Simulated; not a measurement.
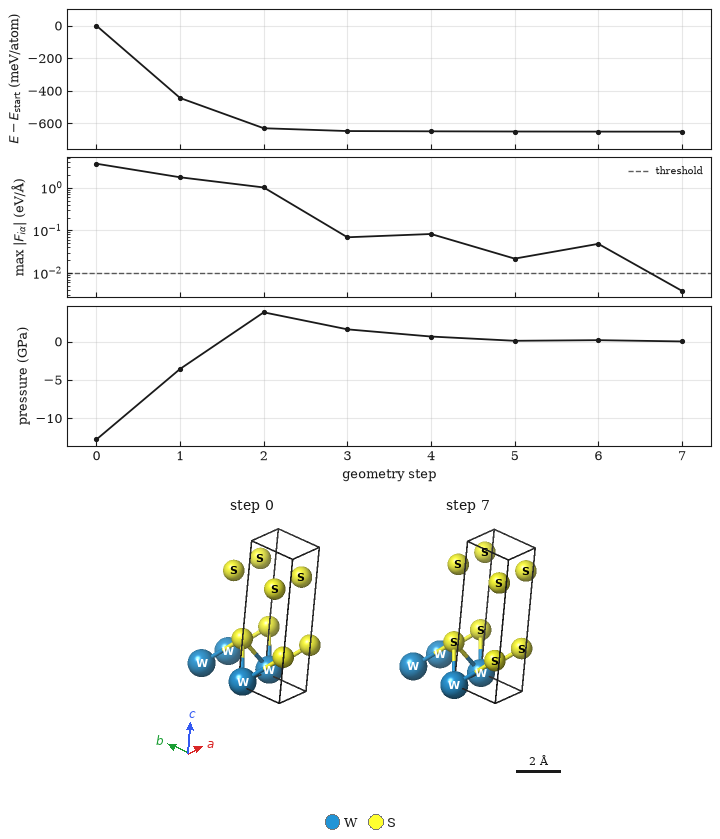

First and last geometry of a relaxation of a crystal of WS₂ (set up in P1), with the history of the run. A ball-and-stick model of the cell of the calculation, reduced to other axes, repeated 2 × 2 × 1 with one cell outlined, seen from a free direction. Lengths and directions refer to the drawn axes.

All numbers below come from an electronic-structure code, DFT PBEsol, scalar-relativistic, plane waves, PAW. Settings: plane-wave cutoff 420 eV; k-point mesh 12 × 12 × 12; occupations gaussian; smearing width 0.05 eV; no spin polarisation; cell and atoms relaxed; force threshold 0.01 eV/Å; at most 80 steps.

What do the curves and the structures tell?

The run was cut off at its time limit before it had confirmed the relaxation, so the last structure need not be the relaxed one. The energy falls by 650 meV per atom in 7 geometry steps. The largest force component goes from 3.6 to 0.0038 eV/Å. Pressure: −12.77 GPa at the start and 0.02 GPa at the end. The largest move relative to the cell is that of an S atom, 0.49 Å roughly along [2 −2 1]. By element the largest moves are S 0.49 Å, W 0.25 Å. Cell: a = b unchanged at 3.148 Å, c 6.625 → 6.596 Å (−0.4 %), α 76.3° → 76.1°. Volume −0.5 %. Among the contacts that change: S–W 3.126 → 2.400 Å, S–W 2.766 → 2.400 Å, S–W 2.523 → 2.399 Å. New bonds form: S–W (3.13 → 2.40 Å). Among the angles between lasting bonds that change: S–W–S 97.0° → 81.5°, S–W–S 149.1° → 135.5°, S–W–S 146.5° → 135.5°. The space group (tolerance 0.01 Å) goes from P1 (No. 1) to R3m (No. 160).

| step | E − E(0), meV/atom | largest force component, eV/Å | pressure, GPa | volume, Å³/atom |
| --- | --- | --- | --- | --- |
| 0 | 0.00 | 3.6457 | -12.77 | 18.220 |
| 1 | -443.61 | 1.7532 | -3.57 | 17.428 |
| 2 | -629.21 | 1.0120 | 3.81 | 17.164 |
| 3 | -646.45 | 0.0688 | 1.59 | 17.289 |
| 4 | -648.09 | 0.0821 | 0.66 | 17.470 |
| 5 | -649.26 | 0.0217 | 0.10 | 17.722 |
| 6 | -649.88 | 0.0483 | 0.18 | 17.952 |
| 7 | -650.16 | 0.0038 | 0.02 | 18.130 |

Limits of the set-up: layers or molecules are held without a dispersion correction, so any spacing between them is unreliable.

The PBEsol cell relaxation behind this (3 atoms in its input) was stopped at its time limit after 7.9 min of wall time on one thread of Intel Xeon Platinum 8488C (Sapphire Rapids), with a peak memory of 1.2 GiB. The command was `dft run input.yaml --threads 1 --pin off --max-ram 2560MiB --backend cpu --events-out ev --progress --plain --runs-dir out`. The host was shared, and the program was a development build.
